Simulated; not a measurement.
A series of calculations on GaAs

### Relaxation

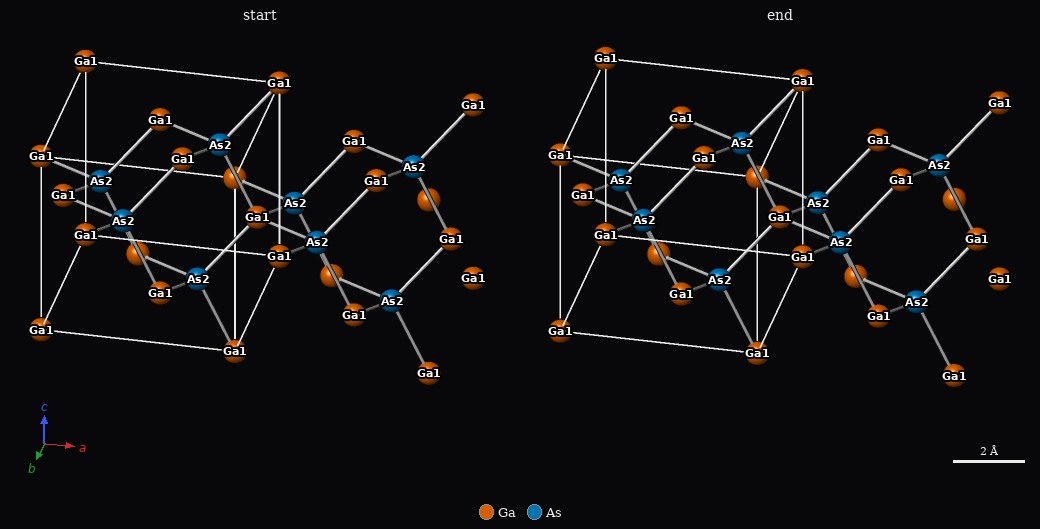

The structure of crystalline GaAs (set up in F-43m) before (left) and after (right) a relaxation, at one scale.

Style: ball-and-stick. Shown: the conventional cell (4 times the calculation's cell), repeated 2 × 1 × 1 with one cell outlined, from a free direction. Lengths and directions refer to the drawn axes.

All numbers below come from an electronic-structure code, DFT PBE, scalar-relativistic, plane waves, PAW.

Input
```yaml
crystal:
  lattice:
    - [0.0, 2.82685, 2.82685]
    - [2.82685, 0.0, 2.82685]
    - [2.82685, 2.82685, 0.0]
  atoms:
    - { symbol: Ga, position: [0.0, 0.0, 0.0] }
    - { symbol: As, position: [0.75, 0.75, 0.75] }
basis:
  ecutwfc: 420
kpoints:
  mp_grid: { grid: [12, 12, 12] }
hamiltonian:
  xc: pbe
scf:
  occupations: { method: gaussian, width: 0.02 }
output:
  forces: true
  stress: true
  eigenvalues: true
  write_density: true
  write_potential: true
  elf: true
  volumetric_format: npy
relax:
  adjacent_minimum: "off"
  f_tol: 0.005
  max_steps: 80
  cell: { stress_tol: 0.05 }
```

Run as
```bash
dft run input.yaml --threads 1 --pin off --max-ram 2560MiB --backend cpu --events-out ev --progress --plain --runs-dir out
```

Q: What changed between the two?

A: Over 3 accepted moves (4 points after the start) the energy falls by 11.0 meV per atom. All forces vanish by symmetry, so only the cell relaxes. The pressure goes from 3.29 to 0.00 GPa. The SCF was repeated once at an unchanged geometry on a basis and grid sized afresh for the cell, which shifted the energy by 0.2 meV per atom at most. No atom moves by more than 0.005 Å relative to the cell. Cell: a = b = c 5.654 → 5.745 Å (+1.6 %). Volume +4.9 %. Some distances before and after: Ga1–As2 2.448 → 2.488 Å. The space group stays F-43m (No. 216).

### Relaxation

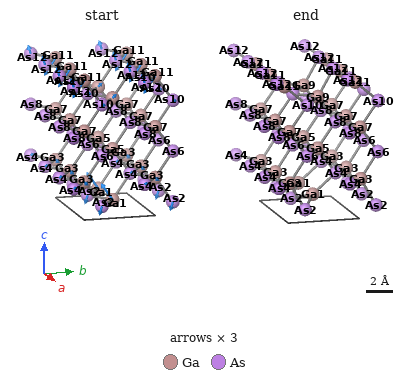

The structure of a slab of composition GaAs (cut from the F-43m phase) before (left) and after (right) a relaxation, at one scale. The blue arrows give the displacements, 3 times their true length.

Style: ball-and-stick. Shown: the 2 × 1 repeat of the cell, outlined in the plane, without the vacuum, slightly off an axis.

Case: (1 1 0) slab, atoms relaxed. The slab is the (1 1 0) face of GaAs.

Method: DFT PBE, scalar-relativistic, plane waves, PAW. Set-up: plane-wave cutoff 420 eV; k-point mesh 9 × 6 × 1; occupations gaussian; smearing width 0.05 eV; no spin polarisation; dipole correction; atoms relaxed in a fixed cell; force threshold 0.02 eV/Å; at most 60 steps.

### What changed between the two?

The largest moves relative to the layer's centre, 0.56 Å, are those of Ga1 and Ga11. Ga11 goes at 35° to the normal (−c side). By element the largest moves are Ga 0.56 Å, As 0.26 Å. The cell stays as it was. Among the contacts that change: As10–Ga11 2.488 → 2.457 Å, As8–Ga9 2.488 → 2.516 Å, As4–Ga5 2.488 → 2.509 Å, As2–Ga3 2.488 → 2.504 Å. Bond angles that change, for instance: Ga1–As2–Ga3 109.5° → 89.5°, As2–Ga1–As4 109.5° → 123.8°, Ga1–As4–Ga5 109.5° → 95.2°. Over 5 geometry steps the energy falls by 1.349 eV per cell of the calculation. Largest force component: 1.2 eV/Å at the start, 0.014 eV/Å at the end. Cost: 13 min on 1 thread of Intel(R) Xeon(R) Platinum 8488C (Sapphire Rapids), with other jobs on the host, peak memory 1.3 GiB.

### A change

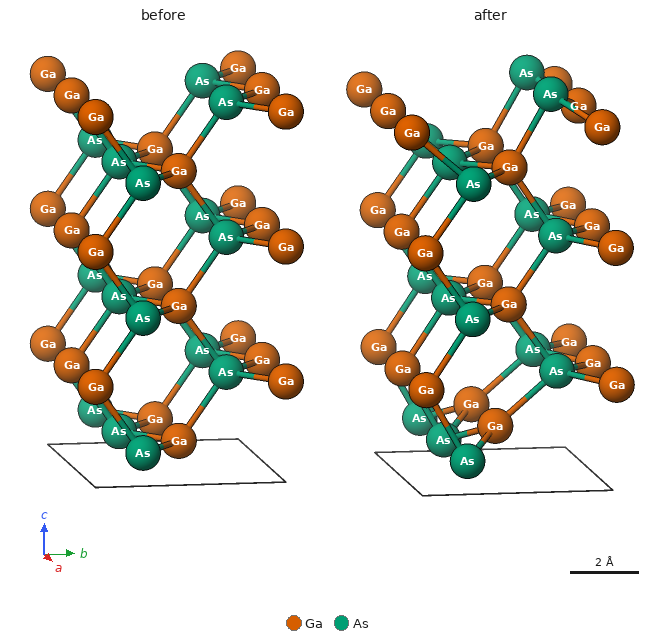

Left: a (1 1 0) slab of GaAs as cut from the relaxed bulk. Right: the same structure after one change, at the same scale. A ball-and-stick model of the 2 × 1 repeat of the cell, outlined in the plane, without the vacuum, seen slightly off an axis.

The calculation used DFT PBE, scalar-relativistic, plane waves, PAW. Settings: plane-wave cutoff 420 eV; occupations gaussian; no spin polarisation. The k-mesh is chosen for each cell (12×12×12, 9×6×1). Smearing widths differ between the runs.

The atoms of the slab are relaxed at the bulk's in-plane cell.

### And its effect?

The surface energy (mean of the two faces) falls from 1.03 to 0.57 J/m². The top spacing, between the GaAs and GaAs planes, goes from 2.03 to 1.89 Å (−7.1 %), the bottom one (GaAs to GaAs) from 2.03 to 1.89 Å (−7.1 %). The top plane rumples by 0.71 Å. The lattice vectors keep their values. The largest moves relative to the layer's centre, 0.56 Å, are those of Ga atoms. By element the largest moves are Ga 0.56 Å, As 0.26 Å. Some distances before and after: As–Ga 2.488 → 2.457 to 2.516 Å.
